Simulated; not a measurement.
**NaInO₂: densities and their changes**

Space group R-3m; the calculation finds a residual pressure of about 5 GPa at this fixed cell. The cell comes from a database of computed structures, not from a measurement.

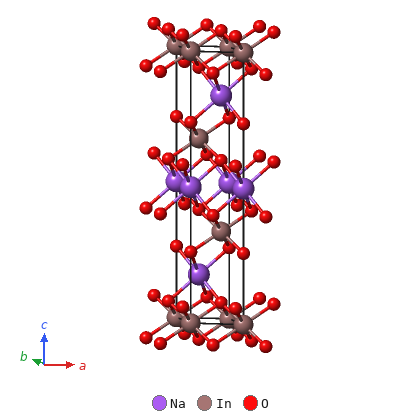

The conventional cell.

Input

```
crystal:
  lattice:
    - [1.6228770502, 0.9369685018, 5.4261265809]
    - [-1.6228770502, 0.9369685018, 5.4261265809]
    - [0.0, -1.8739370036, 5.4261265809]
  atoms:
    - { symbol: Na, position: [0.5, 0.5, 0.5] }
    - { symbol: In, position: [0.0, 0.0, 0.0] }
    - { symbol: O, position: [0.73844513, 0.73844513, 0.73844513] }
    - { symbol: O, position: [0.26155487, 0.26155487, 0.26155487] }
basis:
  ecutwfc: 500
  fft_grid_basis: typed
kpoints:
  mp_grid: { grid: [12, 12, 12] }
hamiltonian:
  xc: pbe
scf:
  occupations: { method: gaussian, width: 0.05 }
output:
  forces: true
  stress: true
  eigenvalues: true
  bader: true
  write_density: true
  volumetric_format: npy
  elf: true
```

Command:

```sh
dft run input.yaml --threads 1 --pin off --max-ram 2560MiB --backend cpu --events-out ev --progress --plain --runs-dir out
```

The picture shows the conventional cell (a = 3.25 Å, b = 3.25 Å, c = 16.28 Å, α = 90.00°, β = 90.00°, γ = 120.00°).

These are results of DFT PBE, scalar-relativistic, plane waves, PAW, not measurements.

Core electrons are frozen (PAW), so the maps are meaningful between the atoms, not at the nuclei.

## 1. Bonding charge

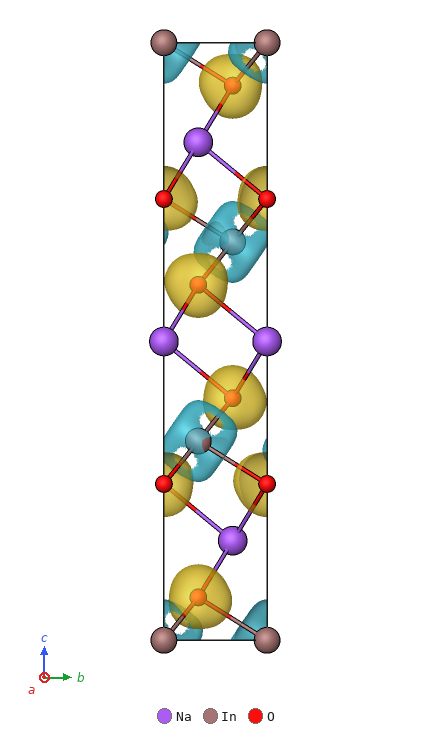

Bonding charge density, ρ(crystal) − Σ ρ(neutral atoms): yellow surfaces at +0.08 and cyan ones at −0.08 e/Å³, in the conventional cell seen along the a axis (the regions close to the nuclei are left out). Cores are masked to 1.0 Å (Na), 0.9 Å (In) and 0.6 Å (O).

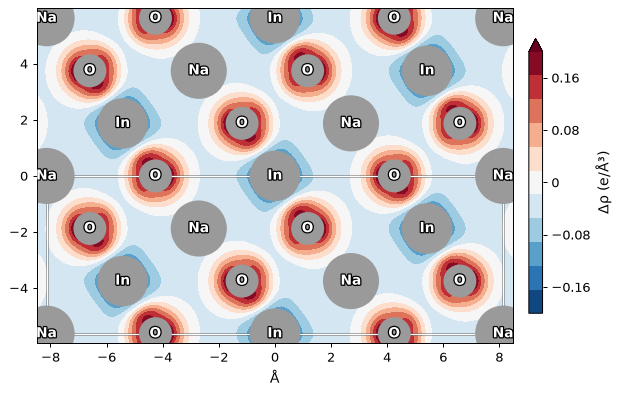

The same field as a map on the (110) plane of the conventional cell, with grey discs over the atomic cores.

Q: Where does charge go when the atoms form this crystal?

A: In–O (2.21 Å): Δρ is +0.008 e/Å³ at the midpoint (close to a masked core, so read it with care).
Na–O (2.43 Å): Δρ is +0.010 e/Å³ at the midpoint (close to a masked core, so read it with care).
Na–Na (3.25 Å): Δρ is −0.02 e/Å³ at the midpoint (this contact isn't in the plane drawn).
In–In (3.25 Å): Δρ is −0.03 e/Å³ at the midpoint (this contact isn't in the plane drawn).
Over the whole cell, outside the masked cores, the largest gain lies at the edge of the masked core of O, and the largest loss lies at the edge of the masked core of In.
The rearranged charge, half the integral of |Δρ|, is about 0.27 e an atom.
Bader charges: Na +0.85, In +1.76 and O −1.31 e.

## 2. States by energy

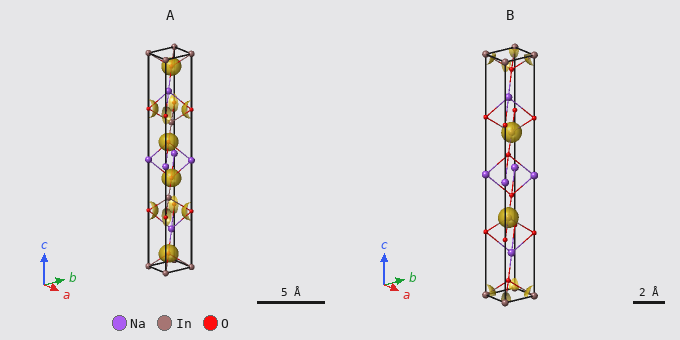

NaInO₂: densities of the states in two energy windows, as isosurfaces (each at a level of its own) in the conventional cell.

Q: The windows, about the valence-band maximum, are −12.3 to −10.9 eV and −3.0 to −1.5 eV. Which panel shows which?

A: Panel A: −3.0 to −1.5 eV, the middle third of the upper valence band, mainly O 2p (80 %) and In 5p (10 %).
Panel B: −12.3 to −10.9 eV, a separate group of bands, mainly In 4d (95 %).
The characters are Löwdin shares on a minimal set of atomic orbitals.

## 3. Holes and electrons

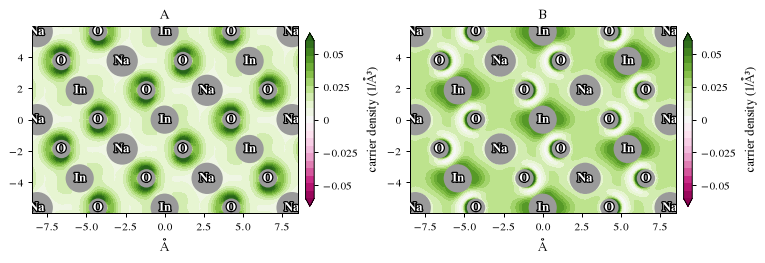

NaInO₂, doped once with holes and once with electrons (0.5 e in the calculation's cell of 4 atoms, uniform background, atoms fixed). Each panel shows the carrier's density (positive where it sits) on the (110) plane of the conventional cell; grey discs cover the cores. Cores are masked to 1.0 Å (Na), 0.9 Å (In) and 0.6 Å (O). This is very heavy doping.

Q: Tell the hole from the electron.

A: A is the hole: outside the cores it is densest at the edge of the masked core of O; it divides as O about 75 %, In about 15 % and Na about 10 %. B is the electron: outside the cores it is densest at the edge of the masked core of O; it divides as O about 60 %, In about 25 % and Na about 15 %. Shares are sums over atomic cells sized by the Bader volumes, which fill 15 % (Na), 25 % (In) and 60 % (O) of the cell, so only an excess over these marks a preference; they are shares of the net change, screening included, and the band-edge orbitals themselves can be more concentrated.

## 4. Another level of theory

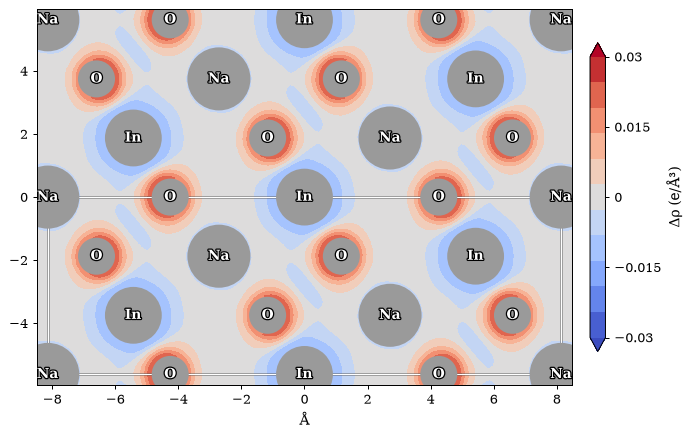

NaInO₂: difference of two self-consistent densities at the same geometry, ρ(r2SCAN) − ρ(PBE), on the (110) plane of the conventional cell. Grey discs cover the cores, where the PAW densities can't be compared. Cores are masked to 1.0 Å (Na), 0.9 Å (In) and 0.6 Å (O).

Both runs: unnamed code, scalar-relativistic, plane waves and PAW, same cutoff, k-points and PAW files (made with PBE).

Q: How does the change of level move the electrons?

A: Against PBE, and outside the masked cores, the largest gain lies at the edge of the masked core of O, and the largest loss lies at the edge of the masked core of In.
Bader charges are Na +0.85, In +1.76 and O −1.31 e with PBE and Na +0.87, In +1.87 and O −1.37 e with r2SCAN.
At this volume the pressure is 5 GPa with PBE and 0 GPa with r2SCAN.
The gap on the mesh is 2.12 eV with PBE and 2.68 eV with r2SCAN.

## 5. Moving an atom

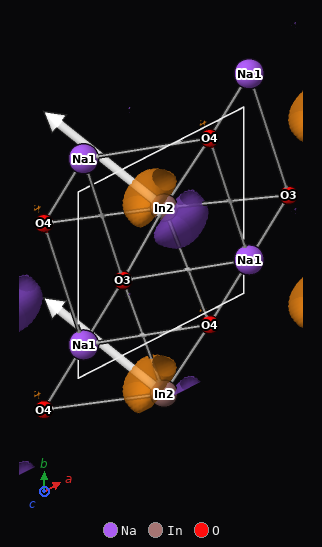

In2 was moved by 0.05 Å roughly along [−1 1 0] in the axes of the cell drawn (arrow, not to scale). Change of the density less the rigid motion of the neutral atom's own density: orange surfaces at +0.01 and purple ones at −0.01 e/Å³, in the cell of the calculation (origin moved) seen along the c axis.

Q: How do the electrons respond beyond following the atom?

A: About 0.04 e is rearranged in the cell. Outside the cores the largest gain, 0.009 e/Å³, lies 1.0 Å from an indium nucleus and 1.3 Å from an oxygen one, and the largest loss lies at the edge of the masked core of In.

Q: What restoring force does the calculation give for this move?

A: The force on it changes by 0.45 eV/Å along the move, against it: a stiffness of about 9 eV/Å² for this sublattice shift.

## 6. Putting it together

The hole favours O (75 % of it on 60 % of the volume), in line with the top of the valence band, which is mainly O 2p. A carrier enters the states at the band edge, and screening then spreads part of it over the cell.

Run times: 21 s (base cell), 3.7 s (state densities), 22 s (hole), 21 s (electron), 25 s (r2SCAN) and 45 s (moved atom), on 1 thread of AMD EPYC 9R45 96-Core Processor (Zen 5), with other jobs on the host.
